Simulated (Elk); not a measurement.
Single-point calculation of WN2 (part 2 of 2)

The same run, continued: WN2 (R-3m, 3 atoms in the cell); DFT, LDA (Perdew-Wang), all-electron APW+lo, speed of light scaled, Dirac cores, scalar-relativistic bands with second-variational spin-orbit coupling (Elk 11.2.3 (patched build)); R·Gmax 7.5, 13×13×13 k-mesh. The structure derives from an entry of the Crystallography Open Database. The run did not end well. It belongs to a series of runs on one base structure; here: speed of light scaled by 2.

Geometry of the input (Å; fractional positions):
```
1.4450  0.8343  5.4667
-1.4450  0.8343  5.4667
0.0000  -1.6685  5.4667
W  0.0000  0.0000  0.0000
N  0.1770  0.1770  0.1770
N  0.8230  0.8230  0.8230
```

INFO.OUT, continued
```
┌─────────────────┐
│ Loop number : 2 │
└─────────────────┘

Energies :
 Fermi                       :     0.18053526982793
 sum of occupied eigenvalues :     -9418.2415111969
 electron kinetic            :      15977.886674311
 core electron kinetic       :      15309.176144642
 Coulomb                     :     -31249.406034594
 Coulomb potential           :     -24962.957516377
 nuclear-nuclear             :     -1191.7459282846
 electron-nuclear            :     -35170.986123792
 Hartree                     :      5113.3260174830
 Madelung                    :     -18767.927276405
 xc potential                :     -433.17066913020
 xc effective B-field        :    -0.22120553907947E-07
 external B-field            :      0.0000000000000
 exchange                    :     -306.76673592026
 correlation                 :     -8.5648197259905
 electron entropic           :    -0.75576250123467E-03
 total energy                :     -15586.851671692
 (external B-field energy excluded from total)

Density of states at Fermi energy :    56.66080582
 (states/Hartree/unit cell)

Estimated indirect band gap :   0.1113482932E-03
 from k-point 71 to k-point 101
Estimated direct band gap   :   0.5898794912E-02
 at k-point 71

Charges :
 core                        :    50.00000000
 valence                     :    38.00000000
 interstitial                :    5.833223853
 muffin-tins (core leakage)
  species : 1 (W)
   atom 1                    :    71.50399794     (  0.1746542900E-05)
  species : 2 (N)
   atom 1                    :    5.331389103     (  0.2917389446E-05)
   atom 2                    :    5.331389103     (  0.2917389446E-05)
 total in muffin-tins        :    82.16677615
 total calculated charge     :    87.99966769
 total charge                :    88.00000000
 error                       :   0.3323143221E-03

Moments :
 interstitial                :   0.5127492248E-18  0.2089804569E-23 -0.2664887964E-23
 muffin-tins
  species : 1 (W)
   atom 1                    :  -0.1183423701E-22 -0.1786885226E-22  0.7962833934E-22
  species : 2 (N)
   atom 1                    :  -0.9333852019E-20 -0.9876320153E-22   0.000000000
   atom 2                    :  -0.9333852019E-20 -0.9876320153E-22 -0.1364456736E-35
 total in muffin-tins        :  -0.1867953828E-19 -0.2153952553E-21  0.7962833934E-22
 total moment                :   0.4940696865E-18 -0.2133054507E-21  0.7696345138E-22

RMS change in Kohn-Sham potential (target) :   0.6248933261E-01 (  0.1000000000E-05)
Absolute change in total energy (target)   :   0.3730754296E-01 (  0.1000000000E-04)

[... loops left out ...]

┌─────────────────┐
│ Loop number : 7 │
└─────────────────┘

Energies :
 Fermi                       :     0.31141175618426
 sum of occupied eigenvalues :     -9408.0656267354
 electron kinetic            :      15980.090204281
 core electron kinetic       :      15309.619362693
 Coulomb                     :     -31250.893891128
 Coulomb potential           :     -24970.366293536
 nuclear-nuclear             :     -1191.7459282846
 electron-nuclear            :     -35166.644534434
 Hartree                     :      5107.4965715908
 Madelung                    :     -18765.710744360
 xc potential                :     -417.78953744227
 xc effective B-field        :    -0.38871311131910E-07
 external B-field            :      0.0000000000000
 exchange                    :     -306.84768244974
 correlation                 :     -8.5667967302427
 electron entropic           :    -0.67873366549211E-03
 total energy                :     -15586.218844761
 (external B-field energy excluded from total)

Density of states at Fermi energy :    50.16485828
 (states/Hartree/unit cell)

Estimated indirect band gap :   0.1184620000E-02
 from k-point 114 to k-point 148
Estimated direct band gap   :   0.4744461756E-02
 at k-point 29

Charges :
 core                        :    50.00000000
 valence                     :    38.00000000
 interstitial                :    5.796391750
 muffin-tins (core leakage)
  species : 1 (W)
   atom 1                    :    71.34908900     (  0.1663556120E-05)
  species : 2 (N)
   atom 1                    :    5.427259624     (  0.2876301681E-05)
   atom 2                    :    5.427259624     (  0.2876301681E-05)
 total in muffin-tins        :    82.20360825
 total calculated charge     :    87.99971097
 total charge                :    88.00000000
 error                       :   0.2890282079E-03

Moments :
 interstitial                :   0.9157750874E-16 -0.1276821085E-21  0.5446781385E-21
 muffin-tins
  species : 1 (W)
   atom 1                    :   0.1278406644E-21 -0.1094526919E-22 -0.8036174190E-22
  species : 2 (N)
   atom 1                    :   0.8668259662E-21 -0.2010223200E-20   0.000000000
   atom 2                    :   0.8668259662E-21 -0.2010223200E-20 -0.1675983029E-36
 total in muffin-tins        :   0.1861492597E-20 -0.4031391669E-20 -0.8036174190E-22
 total moment                :   0.9157937023E-16 -0.4159073778E-20  0.4643163966E-21

RMS change in Kohn-Sham potential (target) :   0.5095804893E-02 (  0.1000000000E-05)
Absolute change in total energy (target)   :    3.973949901     (  0.1000000000E-04)

┌─────────────────┐
│ Loop number : 8 │
└─────────────────┘
```

File EVALCORE.OUT
```
Species :    1 (W), atom :    1
 n =  1, l =  0, k =  1 :   -2386.167296
 n =  2, l =  0, k =  1 :   -396.2211486
 n =  2, l =  1, k =  1 :   -379.6979670
 n =  2, l =  1, k =  2 :   -369.0209484
 n =  3, l =  0, k =  1 :   -90.25073131
 n =  3, l =  1, k =  1 :   -82.63646125
 n =  3, l =  1, k =  2 :   -80.35272735
 n =  3, l =  2, k =  2 :   -66.42440000
 n =  3, l =  2, k =  3 :   -65.84643152
 n =  4, l =  0, k =  1 :   -17.74724710
 n =  4, l =  1, k =  1 :   -14.57189246
 n =  4, l =  1, k =  2 :   -14.04928062
 n =  4, l =  2, k =  2 :   -8.384841122
 n =  4, l =  2, k =  3 :   -8.271842672

Species :    2 (N), atom :    1
 n =  1, l =  0, k =  1 :   -13.50484375

Species :    2 (N), atom :    2
 n =  1, l =  0, k =  1 :   -13.50484375
```

File LINENGY.OUT
```
Species : 1 (W), atom : 1
 APW functions :
  l = 0, energy derivative = 0 :   0.1500000000
  l = 1, energy derivative = 0 :   0.1500000000
  l = 2, energy derivative = 0 :   0.1500000000
  l = 3, energy derivative = 0 :   0.1500000000
  l = 4, energy derivative = 0 :   0.1500000000
  l = 5, energy derivative = 0 :   0.1500000000
  l = 6, energy derivative = 0 :   0.1500000000
  l = 7, energy derivative = 0 :   0.1500000000
  l = 8, energy derivative = 0 :   0.1500000000
 local-orbital functions :
  l.o. = 1, l = 0, energy derivative = 0 :   0.1500000000
  l.o. = 1, l = 0, energy derivative = 1 :   0.1500000000
  l.o. = 2, l = 1, energy derivative = 0 :   0.1500000000
  l.o. = 2, l = 1, energy derivative = 1 :   0.1500000000
  l.o. = 3, l = 2, energy derivative = 0 :   0.1500000000
  l.o. = 3, l = 2, energy derivative = 1 :   0.1500000000
  l.o. = 4, l = 3, energy derivative = 0 :   0.1500000000
  l.o. = 4, l = 3, energy derivative = 1 :   0.1500000000
  l.o. = 5, l = 3, energy derivative = 0 :   0.1500000000
  l.o. = 5, l = 3, energy derivative = 0 :  -0.9398409788
  l.o. = 6, l = 0, energy derivative = 0 :   0.1500000000
  l.o. = 6, l = 0, energy derivative = 0 :   -1.971566621
  l.o. = 7, l = 1, energy derivative = 0 :   0.1500000000
  l.o. = 7, l = 1, energy derivative = 0 :  -0.9872588219
  l.o. = 8, l = 2, energy derivative = 0 :   0.1500000000
  l.o. = 8, l = 2, energy derivative = 0 :   0.4811934890
  l.o. = 9, l = 3, energy derivative = 0 :   0.1500000000
  l.o. = 9, l = 3, energy derivative = 1 :   0.1500000000
  l.o. = 9, l = 3, energy derivative = 2 :   0.1500000000

Species : 2 (N), atom : 1
 APW functions :
  l = 0, energy derivative = 0 :   0.1500000000
  l = 1, energy derivative = 0 :   0.1500000000
  l = 2, energy derivative = 0 :   0.1500000000
  l = 3, energy derivative = 0 :   0.1500000000
  l = 4, energy derivative = 0 :   0.1500000000
  l = 5, energy derivative = 0 :   0.1500000000
  l = 6, energy derivative = 0 :   0.1500000000
  l = 7, energy derivative = 0 :   0.1500000000
  l = 8, energy derivative = 0 :   0.1500000000
 local-orbital functions :
  l.o. = 1, l = 0, energy derivative = 0 :   0.1500000000
  l.o. = 1, l = 0, energy derivative = 1 :   0.1500000000
  l.o. = 2, l = 1, energy derivative = 0 :   0.1500000000
  l.o. = 2, l = 1, energy derivative = 1 :   0.1500000000
  l.o. = 3, l = 0, energy derivative = 0 :   0.1500000000
  l.o. = 3, l = 0, energy derivative = 0 :   0.2649417235
  l.o. = 4, l = 1, energy derivative = 0 :   0.1500000000
  l.o. = 4, l = 1, energy derivative = 1 :   0.1500000000
  l.o. = 4, l = 1, energy derivative = 2 :   0.1500000000

Species : 2 (N), atom : 2
 APW functions :
  l = 0, energy derivative = 0 :   0.1500000000
  l = 1, energy derivative = 0 :   0.1500000000
  l = 2, energy derivative = 0 :   0.1500000000
  l = 3, energy derivative = 0 :   0.1500000000
  l = 4, energy derivative = 0 :   0.1500000000
  l = 5, energy derivative = 0 :   0.1500000000
  l = 6, energy derivative = 0 :   0.1500000000
  l = 7, energy derivative = 0 :   0.1500000000
  l = 8, energy derivative = 0 :   0.1500000000
 local-orbital functions :
  l.o. = 1, l = 0, energy derivative = 0 :   0.1500000000
  l.o. = 1, l = 0, energy derivative = 1 :   0.1500000000
  l.o. = 2, l = 1, energy derivative = 0 :   0.1500000000
  l.o. = 2, l = 1, energy derivative = 1 :   0.1500000000
  l.o. = 3, l = 0, energy derivative = 0 :   0.1500000000
  l.o. = 3, l = 0, energy derivative = 0 :   0.2649417235
  l.o. = 4, l = 1, energy derivative = 0 :   0.1500000000
  l.o. = 4, l = 1, energy derivative = 1 :   0.1500000000
  l.o. = 4, l = 1, energy derivative = 2 :   0.1500000000
```

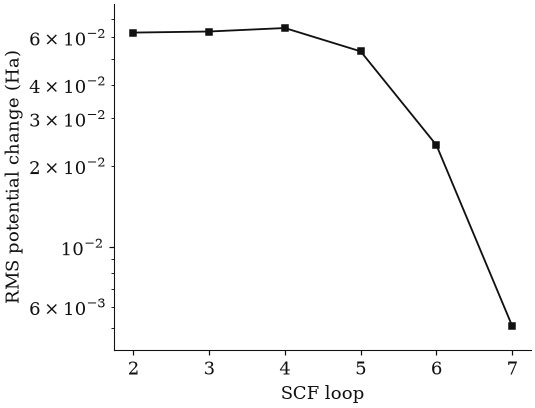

Figure 1. Convergence of the self-consistent field: RMS potential change against the SCF loop. The run ended after 7 loops.

Timing: a run of the Elk calculation behind this (3 atoms in its input, 3 SCF iterations) was stopped at its time limit after 9.7 min of wall time on one thread of Intel Xeon Platinum 8259CL (Skylake/Cascade Lake). Launch command: `OMP_NUM_THREADS=1 elk`. The host was shared, so the time is rough.
